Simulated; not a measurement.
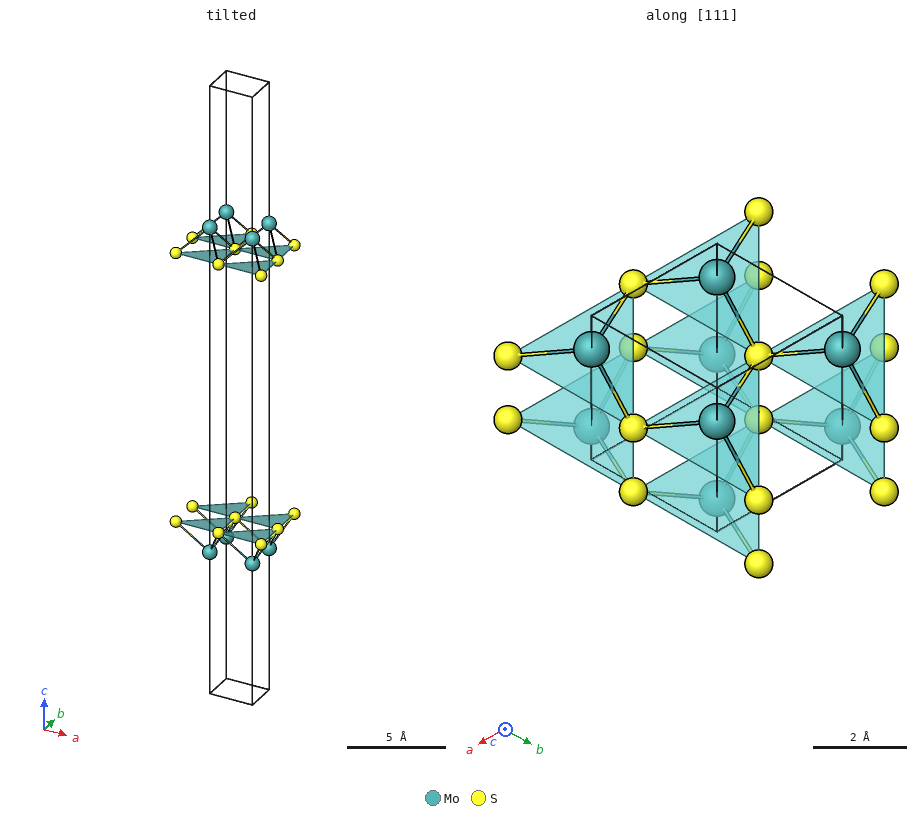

Shown here is a polyhedral view of the crystal, taken slightly off an axis and along [111]. Thin lines show the simulation cell, with boundary atoms drawn in all their periodic places. Some atoms of the next cells are drawn as well.

Describe the crystal.

- It has the composition MoS.
- The cell has 4 atoms, namely 2 Mo, 2 S.
- The coordination shell of Mo holds three S in a trigonal pyramidal arrangement at about 2.4 Å. S is coordinated by three Mo in a trigonal pyramidal arrangement at about 2.4 Å. Some metal-metal contacts may not be counted.
- The contacts within bonding distance build MoS layers parallel to (001).

The initial geometry was a structure based on an entry of the Materials Project, from which, or from its relaxed cell, a slab was cut. The atoms were relaxed in a fixed cell with DFT PBEsol, scalar-relativistic, plane waves, PAW.

Run time: the PBEsol relaxation behind this (4 atoms in its input) took 32 s on one thread of Arm Neoverse V1, with a peak memory of 0.51 GiB. The host was shared, and the program was a development build.
